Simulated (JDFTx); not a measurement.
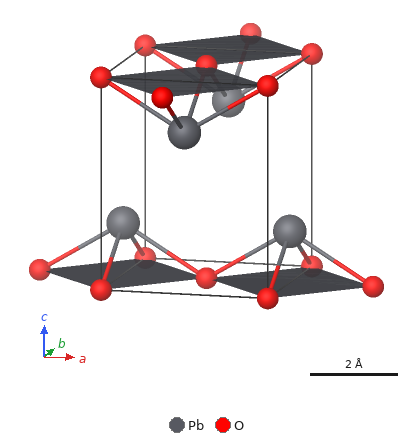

Fig. 1: The input geometry (polyhedral view of the cell of the calculation, seen slightly off an axis; polyhedra are completed across the faces of the cell).

Band-structure run of PbO

PbO (P4/nmm, 4 atoms in the cell), computed with Kohn-Sham DFT of a periodic cell, PBEsol, PseudoDojo-SR-PBEsol-0.4.1-standard, no spin polarisation (JDFTx 1.7.0 (patched build)).

The structure derives from an entry of the Crystallography Open Database.

The program's output
```
*************** JDFTx 1.7.0 (patched build) ***************

Input parsed successfully to the following command list (including defaults):
[... the input with its defaults ...]

---------- Initializing the Grid ----------
R =
[      7.54001            0            0  ]
[            0      7.54001            0  ]
[            0            0      9.46753  ]
unit cell volume = 538.245
G =
[   0.833313          0          0  ]
[          0   0.833313          0  ]
[          0          0   0.663656  ]
Minimum fftbox size, Smin = [  64  64  80  ]
Chosen fftbox size, S = [  64  64  80  ]

---------- Initializing tighter grid for wavefunction operations ----------
R =
[      7.54001            0            0  ]
[            0      7.54001            0  ]
[            0            0      9.46753  ]
unit cell volume = 538.245
G =
[   0.833313          0          0  ]
[          0   0.833313          0  ]
[          0          0   0.663656  ]
Minimum fftbox size, Smin = [  44  44  56  ]
Chosen fftbox size, S = [  48  48  56  ]

---------- Exchange Correlation functional ----------
Initalized PBEsol GGA exchange.
Initalized PBEsol GGA correlation.

---------- Setting up pseudopotentials ----------
Width of ionic core gaussian charges (only for fluid interactions / plotting) set to 0

Reading pseudopotential file 'pseudo/Pb.upf':
  'Pb' pseudopotential, 'PBESOL' functional
  Generated using ONCVPSP code by D. R. Hamann
  14 valence electrons, 3 orbitals, 6 projectors, 1001 radial grid points, with lMax = 2
    5D    l: 2   occupation: 10.0   eigenvalue: -0.777665
    6S    l: 0   occupation:  2.0   eigenvalue: -0.444510
    6P    l: 1   occupation:  2.0   eigenvalue: -0.129233
  Core radius for overlap checks: 2.30 bohrs.

Reading pseudopotential file 'pseudo/O.upf':
  'O' pseudopotential, 'PBESOL' functional
  Generated using ONCVPSP code by D. R. Hamann
  6 valence electrons, 2 orbitals, 5 projectors, 936 radial grid points, with lMax = 2
    2S    l: 0   occupation:  2.0   eigenvalue: -0.874950
    2P    l: 1   occupation:  4.0   eigenvalue: -0.329796
  Core radius for overlap checks: 1.39 bohrs.

Initialized 2 species with 4 total atoms.

Folded 50 k-points by 1x1x1 to 50 k-points.

---------- Setting up k-points, bands, fillings ----------
No reducable k-points.
Computing the number of bands and number of electrons
Calculating initial fillings.
nElectrons:  40.000000   nBands: 27   nStates: 50

----- Setting up reduced wavefunction bases (one per k-point) -----
average nbasis = 6998.240 , ideal nbasis = 6997.583

---------- Setting up ewald sum ----------
Optimum gaussian width for ewald sums = 2.575689 bohr.
Real space sum over 1089 unit cells with max indices [  5  5  4  ]
Reciprocal space sum over 2535 terms with max indices [  6  6  7  ]

---------- Allocating electronic variables ----------
Reading n from file 'run.n' ... done
Initializing wave functions:  linear combination of atomic orbitals
Note: number of bands (27) exceeds available atomic orbitals (26)

----------- Band structure minimization -------------
Minimization will be done independently for each quantum number.

---- Minimization of quantum number:     0  [ +0.0000000 +0.0000000 +0.0000000 ]  0.040000000 ----
BandDavidson: Iter:   0  Eband: +0.100002440122341
BandDavidson: Iter:   1  Eband: +0.085990896694877  dEband: -1.401154e-02
BandDavidson: Iter:   2  Eband: +0.079885335092617  dEband: -6.105562e-03
BandDavidson: Iter:   3  Eband: +0.078492768094948  dEband: -1.392567e-03
[... 659 lines of inner loops ...]
BandDavidson: Iter:   8  Eband: +0.073428587677890  dEband: -1.265123e-06
BandDavidson: Iter:   9  Eband: +0.073428041784700  dEband: -5.458932e-07
BandDavidson: Converged (dEband<1.000000e-06)
	FillingsUpdate:  mu: +0.337295188  nElectrons: 40.000000

Dumping 'bands.eigStats' ...
	eMin: -0.349911 at state 0 ( [ +0.000000 +0.000000 +0.000000 ] spin 0 )
	HOMO: +0.317445 at state 15 ( [ +0.071429 +0.071429 +0.000000 ] spin 0 )
	mu  : +0.337295
	LUMO: +0.357135 at state 45 ( [ +0.500000 +0.500000 +0.000000 ] spin 0 )
	eMax: +0.722121 at state 30 ( [ +0.500000 +0.500000 +0.500000 ] spin 0 )
	HOMO-LUMO gap: +0.039690
	Optical gap  : +0.074263 at state 45 ( [ +0.500000 +0.500000 +0.000000 ] spin 0 )
Done!
```

The run was set up as follows.

Input file
```
lattice Tetragonal 7.5400072373 9.4675278844
coords-type Lattice
ion Pb     0.5000000000     0.0000000000     0.7600000000 1
ion Pb     0.0000000000     0.5000000000     0.2400000000 1
ion O      0.5000000000     0.5000000000     0.0000000000 1
ion O      0.0000000000     0.0000000000     0.0000000000 1

ion-species pseudo/Pb.upf
ion-species pseudo/O.upf
elec-cutoff 42 336
elec-ex-corr gga-PBEsol
elec-smearing Fermi 0.0018374661
elec-n-bands 27
electronic-minimize nIterations 30 energyDiffThreshold 1e-06
davidson-band-ratio 1.3
forces-output-coords Cartesian
include path.kpoints
symmetries none
fix-electron-density run.$VAR

dump-name bands.$VAR
dump End Ecomponents EigStats BandEigs Kpoints Forces
```

File path.kpoints
```
kpoint +0.0000000000 +0.0000000000 +0.0000000000 0.020000000000
kpoint +0.0000000000 +0.1250000000 +0.0000000000 0.020000000000
kpoint +0.0000000000 +0.2500000000 +0.0000000000 0.020000000000
kpoint +0.0000000000 +0.3750000000 +0.0000000000 0.020000000000
kpoint +0.0000000000 +0.5000000000 +0.0000000000 0.020000000000
kpoint +0.1000000000 +0.5000000000 +0.0000000000 0.020000000000
kpoint +0.2000000000 +0.5000000000 +0.0000000000 0.020000000000
kpoint +0.3000000000 +0.5000000000 +0.0000000000 0.020000000000
kpoint +0.4000000000 +0.5000000000 +0.0000000000 0.020000000000
kpoint +0.5000000000 +0.5000000000 +0.0000000000 0.020000000000
kpoint +0.4285714286 +0.4285714286 +0.0000000000 0.020000000000
kpoint +0.3571428571 +0.3571428571 +0.0000000000 0.020000000000
kpoint +0.2857142857 +0.2857142857 +0.0000000000 0.020000000000
kpoint +0.2142857143 +0.2142857143 +0.0000000000 0.020000000000
kpoint +0.1428571429 +0.1428571429 +0.0000000000 0.020000000000
kpoint +0.0714285714 +0.0714285714 +0.0000000000 0.020000000000
kpoint +0.0000000000 +0.0000000000 +0.0000000000 0.020000000000
kpoint +0.0000000000 +0.0000000000 +0.1250000000 0.020000000000
kpoint +0.0000000000 +0.0000000000 +0.2500000000 0.020000000000
kpoint +0.0000000000 +0.0000000000 +0.3750000000 0.020000000000
kpoint +0.0000000000 +0.0000000000 +0.5000000000 0.020000000000
kpoint +0.0000000000 +0.1000000000 +0.5000000000 0.020000000000
kpoint +0.0000000000 +0.2000000000 +0.5000000000 0.020000000000
kpoint +0.0000000000 +0.3000000000 +0.5000000000 0.020000000000
kpoint +0.0000000000 +0.4000000000 +0.5000000000 0.020000000000
kpoint +0.0000000000 +0.5000000000 +0.5000000000 0.020000000000
kpoint +0.1000000000 +0.5000000000 +0.5000000000 0.020000000000
kpoint +0.2000000000 +0.5000000000 +0.5000000000 0.020000000000
kpoint +0.3000000000 +0.5000000000 +0.5000000000 0.020000000000
kpoint +0.4000000000 +0.5000000000 +0.5000000000 0.020000000000
kpoint +0.5000000000 +0.5000000000 +0.5000000000 0.020000000000
kpoint +0.4375000000 +0.4375000000 +0.5000000000 0.020000000000
kpoint +0.3750000000 +0.3750000000 +0.5000000000 0.020000000000
kpoint +0.3125000000 +0.3125000000 +0.5000000000 0.020000000000
kpoint +0.2500000000 +0.2500000000 +0.5000000000 0.020000000000
kpoint +0.1875000000 +0.1875000000 +0.5000000000 0.020000000000
kpoint +0.1250000000 +0.1250000000 +0.5000000000 0.020000000000
kpoint +0.0625000000 +0.0625000000 +0.5000000000 0.020000000000
kpoint +0.0000000000 +0.0000000000 +0.5000000000 0.020000000000
kpoint +0.0000000000 +0.5000000000 +0.0000000000 0.020000000000
kpoint +0.0000000000 +0.5000000000 +0.1000000000 0.020000000000
kpoint +0.0000000000 +0.5000000000 +0.2000000000 0.020000000000
kpoint +0.0000000000 +0.5000000000 +0.3000000000 0.020000000000
kpoint +0.0000000000 +0.5000000000 +0.4000000000 0.020000000000
kpoint +0.0000000000 +0.5000000000 +0.5000000000 0.020000000000
kpoint +0.5000000000 +0.5000000000 +0.0000000000 0.020000000000
kpoint +0.5000000000 +0.5000000000 +0.1250000000 0.020000000000
kpoint +0.5000000000 +0.5000000000 +0.2500000000 0.020000000000
kpoint +0.5000000000 +0.5000000000 +0.3750000000 0.020000000000
kpoint +0.5000000000 +0.5000000000 +0.5000000000 0.020000000000
```

Run as:
```bash
jdftx -c 1 -i bands.in -o bands.out
```

Summary

```json
{"quantity": "outcome", "value": "converged"}
{"quantity": "space group (tolerance 0.01 Å)", "value": "P4/nmm (129)"}
{"quantity": "electrons treated", "value": "40"}
{"quantity": "gap on the band path", "value": "1.08 eV"}
{"quantity": "hardware", "value": "1 thread of Arm Neoverse V1, 24 GiB of memory available, shared host"}
{"quantity": "wall time", "value": "1.7 min"}
{"quantity": "peak memory", "value": "0.23 GiB"}
```

Notes

Points of doubt noted for this run: coarse mesh. Spin–orbit coupling is left out, which matters for Pb.
